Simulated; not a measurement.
**What a change does: single-point calculation on ZnO**

System: ZnO (slab, 8 atoms in the cell).
Method of run 1: DFT PBEsol, scalar-relativistic, plane waves, PAW, no spin polarisation.

The structure derives from an entry of the Crystallography Open Database. Text and figures count atoms from 1; the logs count them from 0 in places.

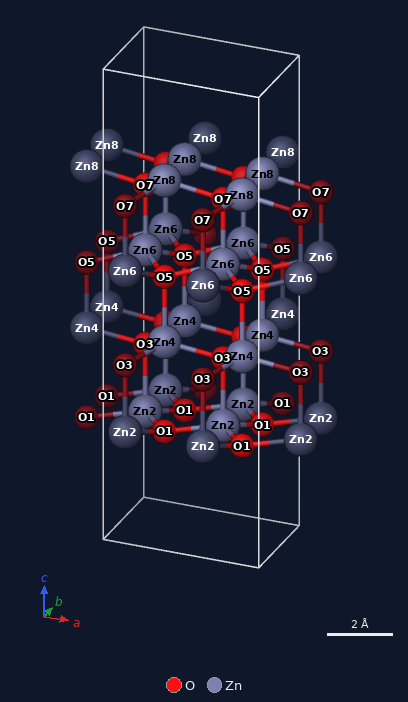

The structure (ball-and-stick view of the 2 × 2 repeat of the cell, with the vacuum cut short, seen slightly off an axis; neighbours outside the cell are drawn fainter; atoms are numbered from 1 in the order of the input). An atom can appear more than once, as a periodic image.

## Input file, run 1
```yaml
crystal:
  lattice:
    - [3.2300235054, 0.0, 0.0]
    - [-1.6150117527, 2.7972824105, 0.0]
    - [0.0, 0.0, 31.6070166434]
  atoms:
    - { symbol: O, position: [0.7142855876, 0.2857144124, 0.239191092] }
    - { symbol: Zn, position: [0.3809478583, 0.6190521417, 0.247888595] }
    - { symbol: O, position: [0.3814435359, 0.6185564641, 0.3156112929] }
    - { symbol: Zn, position: [0.7147819098, 0.2852180902, 0.3295266746] }
    - { symbol: O, position: [0.7159274392, 0.2840725608, 0.3955663751] }
    - { symbol: Zn, position: [0.3825785937, 0.6174214063, 0.4107481753] }
    - { symbol: O, position: [0.3827246959, 0.6172753041, 0.4765485096] }
    - { symbol: Zn, position: [0.7150335181, 0.2849664819, 0.4926825204] }
basis:
  ecutwfc: 420
kpoints:
  mp_grid: { grid: [9, 9, 1] }
hamiltonian:
  xc: pbesol
scf:
  occupations: { method: gaussian, width: 0.05 }
output:
  forces: true
  stress: true
  eigenvalues: true
  write_density: true
  write_potential: true
  elf: true
  volumetric_format: npy
efield:
  axis: 3
  dipole_correction: true
  ramp_width: 0.04
```

Command:
```bash
dft run input.yaml --threads 4 --pin off --max-ram 10240MiB --backend cpu --events-out ev --progress --plain --runs-dir out
```

Hardware: 4 threads of AMD EPYC (Zen 5), 32 GiB of memory available, shared host.

## Output, shortened to warnings, some set-up lines, iterations and results (run 1)
```
WARN: The output density's exchange-correlation potential varies sharply where the density is thin. Do not read a vacuum level from v_tot or v_xc, or from such a field of the output density. On a cell that repeats whose density bears no net charge and no dipole along the vacuum's axis use v_es (v_loc + v_h of the components); under efield.dipole_correction with no amplitude use v_es + v_field, …
Basis set: ecut = 420 eV, 5697 PW (Γ), exchange–correlation on 48×48×432 points (8 copies of the dense FFT grid, shifted against one another)
Symmetry: 2 space group operations
k-points: 25 of 81 (time reversal used)
Initial density: superposition of atomic densities (neutral atoms: chi_scale 0, normalization atom), corrected by the library's trained network
[...]
SCF iter   1: F=—  HF=-15366.786647 eV  |F-HF|=—  |Δ(HF+E_count)|=         —  Δρ=8.27e-3  dr2=3.56e-1  ethr=1.77e-3  p=0.139 e·Å  D=8.79e-2 V/Å  ΔV_dip=-2.78 eV  …
SCF iter   2: F=—  HF=-15366.801800 eV  |F-HF|=—  |Δ(HF+E_count)|=   1.52e-2  Δρ=1.15e-2  dr2=2.68e-1  ethr=4.95e-4  p=0.184 e·Å  D=1.16e-1 V/Å  ΔV_dip=-3.68 eV  …
SCF iter   3: F=—  HF=-15366.725447 eV  |F-HF|=—  |Δ(HF+E_count)|=   7.64e-2  Δρ=2.19e-3  dr2=2.77e-2  ethr=3.73e-4  p=0.170 e·Å  D=1.08e-1 V/Å  ΔV_dip=-3.40 eV  …
SCF iter   4: F=—  HF=-15366.723563 eV  |F-HF|=—  |Δ(HF+E_count)|=   1.88e-3  Δρ=1.09e-3  dr2=1.85e-2  ethr=3.84e-5  p=0.171 e·Å  D=1.08e-1 V/Å  ΔV_dip=-3.42 eV  …
SCF iter   5: F=—  HF=-15366.722275 eV  |F-HF|=—  |Δ(HF+E_count)|=   1.29e-3  Δρ=7.03e-4  dr2=2.83e-3  ethr=2.56e-5  p=0.176 e·Å  D=1.11e-1 V/Å  ΔV_dip=-3.52 eV  …
[... 5 lines ...]
SCF iter  11: F=—  HF=-15366.722230 eV  |F-HF|=—  |Δ(HF+E_count)|=   5.41e-6  Δρ=2.15e-5  dr2=1.16e-6  ethr=8.35e-9  p=0.182 e·Å  D=1.15e-1 V/Å  ΔV_dip=-3.64 eV  …
SCF iter  12: F=—  HF=-15366.722232 eV  |F-HF|=—  |Δ(HF+E_count)|=   1.91e-6  Δρ=1.17e-5  dr2=6.70e-7  ethr=1.61e-9  p=0.182 e·Å  D=1.15e-1 V/Å  ΔV_dip=-3.64 eV  …
SCF iter  13: F=—  HF=-15366.722233 eV  |F-HF|=—  |Δ(HF+E_count)|=   5.21e-7  Δρ=7.03e-6  dr2=2.32e-7  ethr=9.30e-10  p=0.182 e·Å  D=1.15e-1 V/Å  ΔV_dip=-3.64 eV  …
SCF iter  14: F=-15366.722233 eV  HF=-15366.722233 eV  |F-HF|=1.48e-7  |Δ(HF+E_count)|=   2.34e-7  Δρ=2.65e-6  dr2=4.54e-8  ethr=1.39e-10  p=0.182 e·Å  D=1.15e-1 V/Å  …
SCF 1 converged in 14 iterations: F = -15366.722233 eV  dr2 = 4.54e-8
WARN: The output density's exchange-correlation potential varies sharply where the density is thin. Do not read a vacuum level from v_tot or v_xc, or from such a field of the output density. On a cell that repeats whose density bears no net charge and no dipole along the vacuum's axis use v_es …
SCF converged after 14 iterations
Free energy (F): -15366.722233 eV
Harris-Foulkes:  -15366.722233 eV  (|F-HF|=1.48e-7)
Internal energy: -15366.718128 eV  (E = F + TS)
E sigma→0 (E₀):  -15366.720180 eV
Entropy (-TS):   -0.004106 eV (-0.513 meV/atom)
Fermi energy:    -0.702885 eV
Dipole field:    D = 0.115246 V/Å  (p = 0.181882 e·Å, saw-weighted, corrected)
Work function:   Φ+ = 3.1310 eV   Φ− = 6.7736 eV
[...]
```

The input of run 2 differs as follows (lines with − go, lines with + come):
```diff
+  mixing: { algorithm: anderson, beta: 0.001, ndim: 1 }
+  max_iter: 50
-  write_density: true
-  write_potential: true
-  elf: true
-  volumetric_format: npy
```

How does run 2 compare with run 1?

Both reach the same energy, so the change doesn't alter the result. The SCF takes 37 iterations against 14. On the same kind of shared host run 2 took about 3.8 times as long.

## Output, shortened to warnings, some set-up lines, iterations and results (run 2)
```
Basis set: ecut = 420 eV, 5697 PW (Γ), exchange–correlation on 48×48×432 points (8 copies of the dense FFT grid, shifted against one another)
Symmetry: 2 space group operations
k-points: 25 of 81 (time reversal used)
Initial density: superposition of atomic densities (neutral atoms: chi_scale 0, normalization atom), corrected by the library's trained network
[...]
SCF iter   1: F=—  HF=-15366.786647 eV  |F-HF|=—  |Δ(HF+E_count)|=         —  Δρ=8.27e-3  dr2=3.56e-1  ethr=1.77e-3  p=0.139 e·Å  D=8.79e-2 V/Å  ΔV_dip=-2.78 eV  …
SCF iter   2: F=—  HF=-15366.787977 eV  |F-HF|=—  |Δ(HF+E_count)|=   1.33e-3  Δρ=8.35e-3  dr2=3.54e-1  ethr=4.95e-4  p=0.139 e·Å  D=8.79e-2 V/Å  ΔV_dip=-2.78 eV  …
SCF iter   3: F=—  HF=-15366.787951 eV  |F-HF|=—  |Δ(HF+E_count)|=   2.54e-5  Δρ=8.35e-3  dr2=3.53e-1  ethr=4.91e-4  p=0.139 e·Å  D=8.80e-2 V/Å  ΔV_dip=-2.78 eV  …
SCF iter   4: F=—  HF=-15366.787742 eV  |F-HF|=—  |Δ(HF+E_count)|=   2.09e-4  Δρ=8.33e-3  dr2=3.53e-1  ethr=4.91e-4  p=0.139 e·Å  D=8.80e-2 V/Å  ΔV_dip=-2.78 eV  …
SCF iter   5: F=—  HF=-15366.787504 eV  |F-HF|=—  |Δ(HF+E_count)|=   2.38e-4  Δρ=8.32e-3  dr2=3.52e-1  ethr=4.90e-4  p=0.139 e·Å  D=8.80e-2 V/Å  ΔV_dip=-2.78 eV  …
[... 28 lines ...]
SCF iter  34: F=—  HF=-15366.722304 eV  |F-HF|=—  |Δ(HF+E_count)|=   5.65e-3  Δρ=3.42e-4  dr2=3.08e-3  ethr=1.39e-6  p=0.181 e·Å  D=1.15e-1 V/Å  ΔV_dip=-3.63 eV  …
SCF iter  35: F=—  HF=-15366.722234 eV  |F-HF|=—  |Δ(HF+E_count)|=   7.02e-5  Δρ=1.96e-5  dr2=7.73e-7  ethr=1.39e-6  p=0.182 e·Å  D=1.15e-1 V/Å  ΔV_dip=-3.64 eV  …
SCF iter  36: F=-15366.722233 eV  HF=-15366.722233 eV  |F-HF|=4.18e-8  |Δ(HF+E_count)|=   2.41e-7  Δρ=4.52e-6  dr2=4.39e-8  ethr=1.39e-10  p=0.182 e·Å  D=1.15e-1 V/Å  …
SCF iter  37: F=-15366.722233 eV  HF=-15366.722233 eV  |F-HF|=4.18e-8  |Δ(HF+E_count)|=  3.82e-11  Δρ=4.52e-6  dr2=4.39e-8  ethr=6.10e-11  p=0.182 e·Å  D=1.15e-1 V/Å  …
SCF 1 converged in 37 iterations: F = -15366.722233 eV  dr2 = 4.39e-8
SCF converged after 37 iterations
Free energy (F): -15366.722233 eV
Harris-Foulkes:  -15366.722233 eV  (|F-HF|=4.18e-8)
Internal energy: -15366.718128 eV  (E = F + TS)
E sigma→0 (E₀):  -15366.720180 eV
Entropy (-TS):   -0.004106 eV (-0.513 meV/atom)
Fermi energy:    -0.703056 eV
Dipole field:    D = 0.115302 V/Å  (p = 0.181971 e·Å, saw-weighted, corrected)
Work function:   Φ+ = 3.1300 eV   Φ− = 6.7744 eV
Levels:          The Fermi level and band energies are counted from a zero that moves with the ramp; work functions are not
--- Per-component energies (eV) ---
  E_band       = -496.351222
  E_kinetic    = 1220.868709
  E_local      = -135994.366742  (includes V_loc(G=0)·N_el)
  E_nonlocal   = 2671.311956
  E_hartree    = 66964.860409
  E_xc         = -830.038081
  E_vxc        = -578.900950  (∫ρ·V_xc dr)
  E_paw        = -7783.859325  (= ΣΔE_a)
  E_vpaw       = -1745.058133  (= ΣTr[D̂ρ^β])
  E_aug_tail   = 0.008221  (compensation charges beyond the density's cutoff)
  E_efield     = 0.010491  (sawtooth field / dipole correction)
  E_vefield    = 0.078544  (∫n·V_field dr)
  E_ewald      = 58381.155662
  E_core_change = 3.330571  (= ΣΔE_core)
  E_smearing   = -0.004106  (= −TS)
  E_closure    = -0.000000  (closes the sum)
  Σ components = -15366.722233   (vs F -15366.722233, Δ=0.00e0)
--- Forces (eV/Å), atoms counted from 1 ---
  atom   1  O      0.00110886    -0.00064020     0.03285711
  atom   2  Zn     0.00131697    -0.00076035    -0.05080785
  atom   3  O      0.00112328    -0.00064852     0.18205535
  atom   4  Zn     0.00054156    -0.00031267    -0.30687501
  atom   5  O     -0.00334167     0.00192931     0.40422995
  atom   6  Zn    -0.00118857     0.00068622    -0.49170140
  atom   7  O     -0.04703630     0.02715642     0.91346718
  atom   8  Zn     0.04747609    -0.02741033    -0.68321186
  max |Σ_I F_I| component: 1.35e-5 eV/Å
--- Stress (GPa, compression-positive) ---
        0.919698      -0.024293       0.005148
       -0.024293       0.891647      -0.002972
        0.005148      -0.002972       0.146084
  P = ⅓ Tr σ = 0.6525 GPa (6.525 kbar)
```

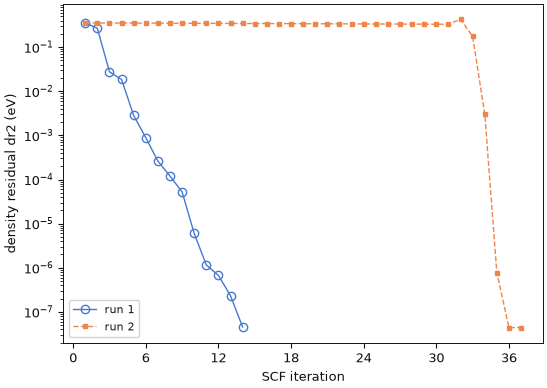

Convergence of the two runs: density residual dr2 against the SCF iteration. Run 1 takes 14 iterations in all, and run 2 takes 37.

## The two runs side by side

```tsv
quantity	run 1	run 2
outcome	converged	converged
free energy per atom (eV)	−1920.8403	−1920.8403
energy per atom, smearing taken to zero (eV)	−1920.8400	−1920.8400
gap on the mesh (eV)	0.00	0.00
work function (eV)	3.13	–
largest force (eV/Å)	0.915	0.915
SCF iterations	14	37
irreducible k-points	25	25
plane waves at Γ	5697	5697
wall time (shared host)	4.8 s	18 s
```

For run 1: Warnings: the exchange-correlation potential is rough where the density is thin. For run 2: The input was spoiled on purpose: mixing far too weak (`scf.mixing`). It hardly changed the energy here: the run converged to that of the sound run within 1 meV per atom.
